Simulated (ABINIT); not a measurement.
## Geometry relaxation, with input and output: TiB2

System: TiB2 (P6/mmm, 3 atoms in the cell).
Method: Kohn-Sham DFT of a periodic cell, PBE, JTH PAW PBE v2.0, no spin polarisation (ABINIT 10.8.3).

The structure derives from an entry of the Crystallography Open Database. The input holds or restrains some coordinates.

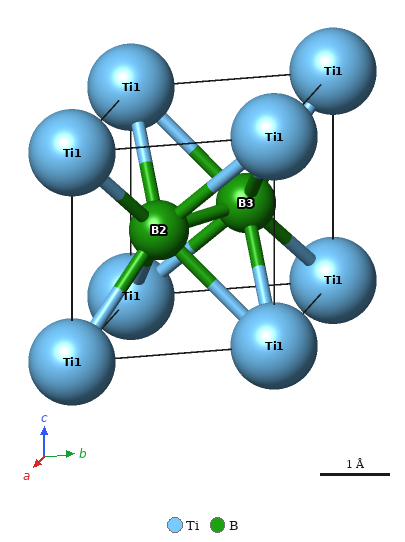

Figure 1. The structure as given in the input (ball-and-stick view of the cell of the calculation, seen slightly off an axis; atoms are numbered from 1 in the order of the input). An atom can appear more than once, as a periodic image. Near neighbours in the periodic cell (some may lie outside the picture): Ti has 12 B at 2.38 Å; B has 3 B at 1.75 Å and 6 Ti at 2.38 Å.

## Key numbers

| quantity | value |
| --- | --- |
| outcome | converged under the restraints of the input |
| space group (tolerance 0.01 Å) | P6/mmm (191) |
| electrons treated | 18 |
| free energy | −1754.8593 eV |
| gap on the k-point mesh | none (metallic) |
| pressure | 0.00 GPa |
| final volume | 25.75 Å³ |
| largest force (length of the vector) at the end, held atoms and coordinates included | under 0.001 eV/Å |
| final cell | a = 3.033 Å, b = 3.033 Å, c = 3.231 Å, α = 90.00°, β = 90.00°, γ = 120.00° |
| hardware | 1 thread of Arm Neoverse V2, 24 GiB of memory available, shared host |
| wall time | 41 s |
| peak memory | 0.1 GiB |

## Input
```python
import json, os
import numpy as np
from ase.constraints import FixSymmetry
from ase.optimize import BFGS
from ase.filters import FrechetCellFilter
from ase.units import GPa
from ase.calculators.abinit import Abinit, AbinitProfile
from ase import Atoms

atoms = Atoms(['Ti', 'B', 'B'],
              cell=[[3.0292, 0.0, 0.0], [-1.5146, 2.6233641531, 0.0], [0.0, 0.0, 3.2284]],
              scaled_positions=[[0.0, 0.0, 0.0], [0.6666666667, 0.3333333333, 0.5], [0.3333333333, 0.6666666667, 0.5]],
              pbc=True)

profile = AbinitProfile(command='abinit', pp_paths=[os.path.abspath('pseudos')])
params = dict(
    pps='pawxml', xc='PBE',
    chksymtnons=0,
    tolsym=1e-05,
    ecut=408.1708,
    pawecutdg=816.3416,
    pawxcdev=0,
    pawovlp=-1,
    kptopt=1,
    ngkpt=[10, 10, 8],
    nshiftk=1,
    shiftk=[0.0, 0.0, 0.0],
    ixc=11,
    nband=13,
    occopt=3,
    tsmear=0.05,
    nstep=100,
    tolvrs=1e-09,
    prtwf=0,
    prtden=0,
    ecutsm=0.5,
)

atoms.calc = Abinit(profile=profile, directory='run', **params)
atoms.set_constraint(FixSymmetry(atoms, symprec=1e-4))
opt = BFGS(FrechetCellFilter(atoms), trajectory='opt.traj')
converged = opt.run(fmax=0.01, steps=30)
print('converged', converged)
print('cell (A)', np.round(atoms.cell[:], 5).tolist())
energy = atoms.get_potential_energy()
forces = atoms.get_forces()
stress = atoms.get_stress()
print(f'energy {energy:.6f} eV')
print('forces (eV/A)')
print(np.round(forces, 5))
print('stress (GPa, Voigt, tension positive)', np.round(stress / GPa, 4))
json.dump(dict(energy=energy, forces=forces.tolist(), stress=stress.tolist(), cell=atoms.cell.tolist(), frac=atoms.get_scaled_positions(wrap=False).tolist()), open('results.json', 'w'))
```

## File abinit.in
```
chksymtnons 0
ecut 408.1708 eV
ecutsm 0.5
ixc 11
kptopt 1
natom 3
nband 13
ngkpt
10 10 8
nshiftk 1
nsppol 1
nstep 100
occopt 3
pawecutdg 816.3416 eV
pawovlp -1
pawxcdev 0
prtden 0
prtwf 0
shiftk
0.0 0.0 0.0
tolsym 1e-05
tolvrs 1e-09
tsmear 0.05 eV
#Definition of the unit cell
acell
1.00000000000000 1.00000000000000 1.00000000000000 Angstrom
rprim
3.03346271921035 0.00000000000000 0.00000000000000
-1.51673135960517 2.62705577626918 0.00000000000000
-0.00000000000000 -0.00000000000000 3.23096077236307
chkprim 0 # Allow non-primitive cells
#Definition of the atom types
ntypat 2
znucl 5 22
#Enumerate different atomic species
typat
 2 1 1
pseudos "./pseudos/B.GGA_PBE-JTH.xml,
./pseudos/Ti.GGA_PBE-JTH.xml"
#Definition of the atoms
xcart
0.00000000000000 0.00000000000000 0.00000000000000
2.86620687612206 1.65480531148223 3.05281549154438
-0.00000000000000 3.30961062296446 3.05281549154438
chkexit 1 # abinit.exit file in the running directory terminates after the current SCF
```

Run as:
```bash
python run.py
```

## What the program printed
```
Step          Energy          fmax
BFGS:    0    -1754.858957        0.058898
BFGS:    1    -1754.859138        0.047216
BFGS:    2    -1754.859331        0.001287
converged True
cell (A) [[3.03346, 0.0, 0.0], [-1.51673, 2.62706, 0.0], [-0.0, -0.0, 3.23096]]
energy -1754.859331 eV
forces (eV/A)
[[0. 0. 0.]
 [0. 0. 0.]
 [0. 0. 0.]]
stress (GPa, Voigt, tension positive) [-0.0048 -0.0048  0.024  -0.     -0.      0.    ]
```

## Trajectory as extended XYZ (Å, eV, eV/Å), 3 frames, from step=0 to step=2
```
3
Lattice="3.0292 0.0000 0.0000 -1.5146 2.6234 0.0000 0.0000 0.0000 3.2284" Properties=species:S:1:pos:R:3:forces:R:3 step=0 energy=-1754.85896
Ti    0.0000    0.0000    0.0000    0.0000   0.0000   0.0000
B     1.5146    0.8745    1.6142    0.0000   0.0000   0.0000
B     0.0000    1.7489    1.6142    0.0000   0.0000   0.0000
3
Lattice="3.0301 0.0000 0.0000 -1.5150 2.6241 0.0000 0.0000 0.0000 3.2289" Properties=species:S:1:pos:R:3:forces:R:3 step=1 energy=-1754.85914
Ti    0.0000    0.0000    0.0000    0.0000   0.0000   0.0000
B     1.5150    0.8747    1.6145    0.0000   0.0000   0.0000
B     0.0000    1.7494    1.6145    0.0000   0.0000   0.0000
3
Lattice="3.0335 0.0000 0.0000 -1.5167 2.6271 0.0000 0.0000 0.0000 3.2310" Properties=species:S:1:pos:R:3:forces:R:3 step=2 energy=-1754.85933
Ti    0.0000    0.0000    0.0000    0.0000   0.0000   0.0000
B     1.5167    0.8757    1.6155    0.0000   0.0000   0.0000
B     0.0000    1.7514    1.6155    0.0000   0.0000   0.0000
```

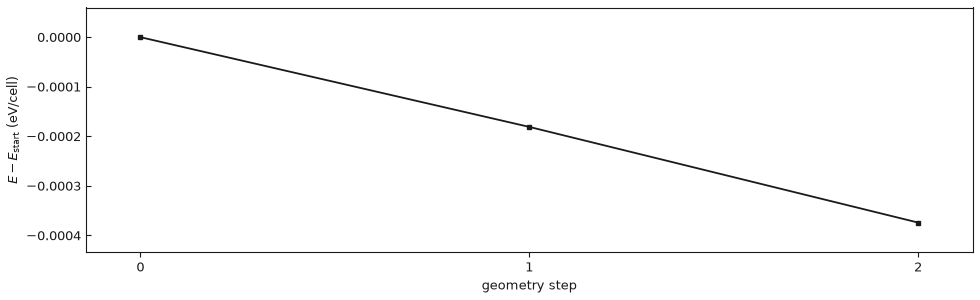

Figure 2. Progress of the restrained relaxation, step by step (steps are counted from 0). The atoms keep their places relative to the cell (all moves are under 0.005 Å). The volume changes by +0.4 %, with a = b 3.029 → 3.033 Å (+0.1 %), c 3.228 → 3.231 Å (+0.1 %). The space group stays P6/mmm (No. 191). After 2 geometry steps the energy has fallen by 0.4 meV per cell of the calculation. All forces vanish by symmetry, so only the cell relaxes. (Atoms are counted from 1 in the order of the input.)
